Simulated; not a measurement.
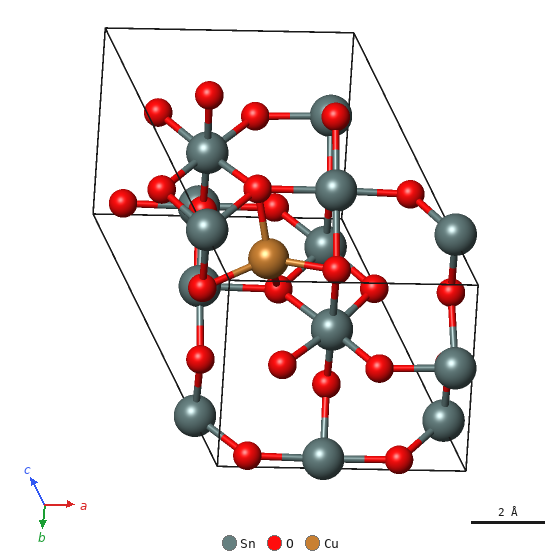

Ball-and-stick drawing of the structure, looking from a general direction. The lines enclose the supercell; boundary atoms appear with their images. The host is SnO2, in a cell of 24 sites, and the cell is neutral.

> What defect is present?

An interstitial copper atom. It is bonded to four O at about 2.0 Å. Some metal-metal contacts may not be counted.

Theory: DFT PBE, scalar-relativistic, plane waves, PAW. Numerical settings: wavefunction cutoff 420 eV, k-grid 3×3×3, Gaussian smearing of 0.01 eV, collinear spins.

> Is there a net spin in the supercell?

No net moment in this solution.

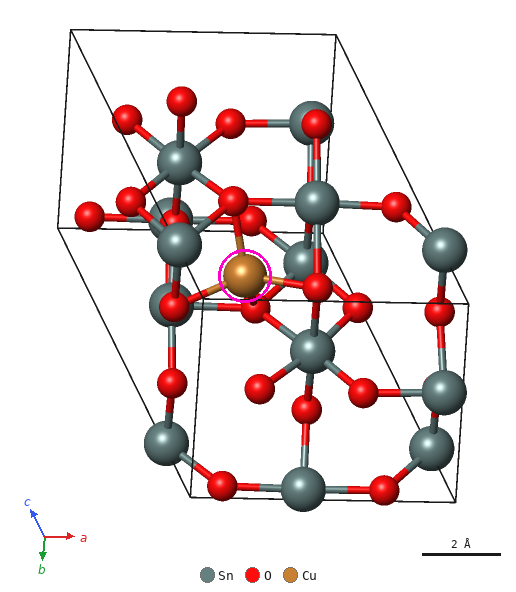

The same cell with a ring at the defect's site.

The atoms were relaxed in the host's cell with the program, DFT PBE, scalar-relativistic, plane waves, PAW.

Run time: the PBE relaxation behind this (25 atoms in its input) took 6.6 min of wall time on 4 threads of Arm Neoverse V2, with a peak memory of 1.7 GiB. The machine was shared, so the time is rough. The program was a development build.
